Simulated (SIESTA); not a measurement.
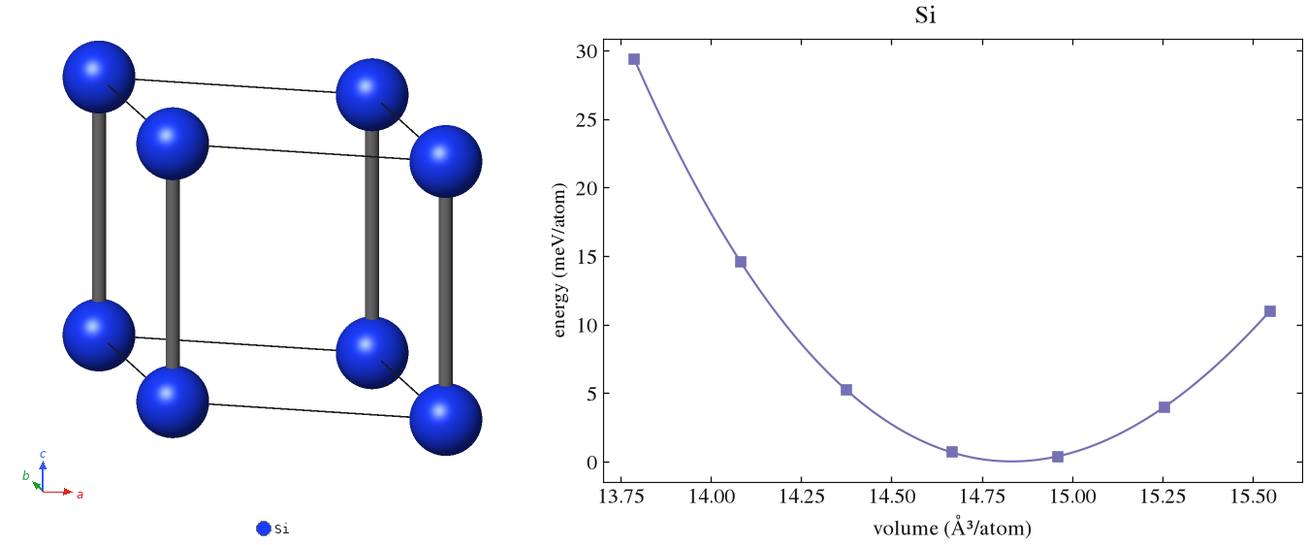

The figure shows the energy against volume for Si, space group P6/mmm (No. 191). The conventional cell is drawn beside the plot.

The given structure:
```xyz
1
Lattice="2.6205 0.0000 0.0000 -1.3103 2.2695 0.0000 0.0000 0.0000 2.4664" Properties=species:S:1:pos:R:3 pbc="T T T"
Si    0.0000    0.0000    0.0000
```

Computed with SIESTA 5.4.2: DFT in numerical atomic orbitals with pseudopotentials, no spin polarisation; energies at scaled volumes of the given cell, shape and fractions fixed, counted from the fit's minimum, third-order Birch-Murnaghan fit. Level: PBEsol.

- k mesh: 12×12×11
- occupations: Fermi–Dirac
- smearing width: 0.05 eV
- potentials: PseudoDojo 0.4 standard, converted to PSML, two zetas on semicore shells
- program settings: basis DZP, mesh cutoff 500 Ry

This calculation gives: equilibrium volume 14.83 Å³/atom and bulk modulus 111 GPa.

Now the level changes from PBEsol to LDA. Predict the effect.

The equilibrium volume falls from 14.83 to 14.60 Å³/atom (−1.6 %) and the bulk modulus hardly changes (111 and 112 GPa).

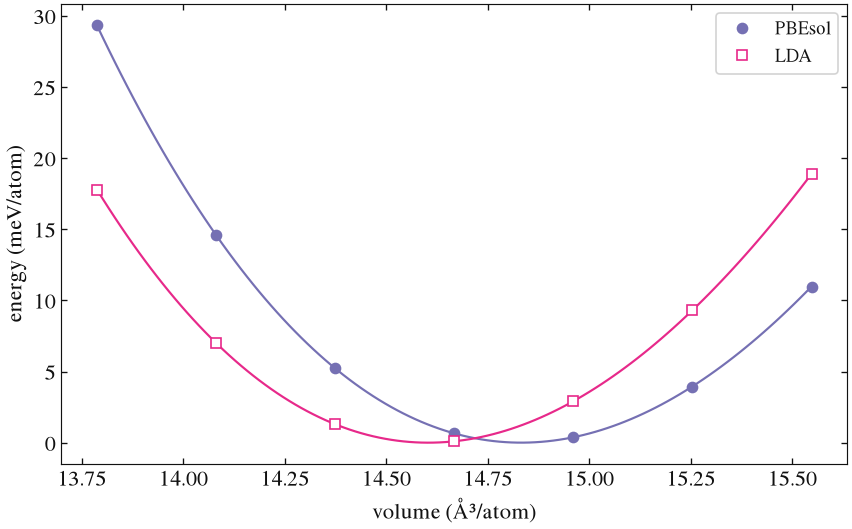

The two results together.

For both, limits of the calculation: mulliken charges mean little with such far-reaching orbitals; the atomic fractions, and in a volume scan the shape, are frozen while scaling, which makes layered, chain and framework solids too stiff.

V0 and the bulk modulus come from third-order Birch–Murnaghan fits.

Wall time of the runs: LDA single point (7 runs), 17 to 22 s each; PBEsol single point (7 runs), 21 to 33 s each; LDA equation of state, 2.4 min; PBEsol equation of state, 3.1 min. They ran on one thread of Arm Neoverse V2 or Intel Xeon 6975P-C (Granite Rapids). The times give a sense of scale, and aren't a controlled comparison. The hosts were shared with other jobs.
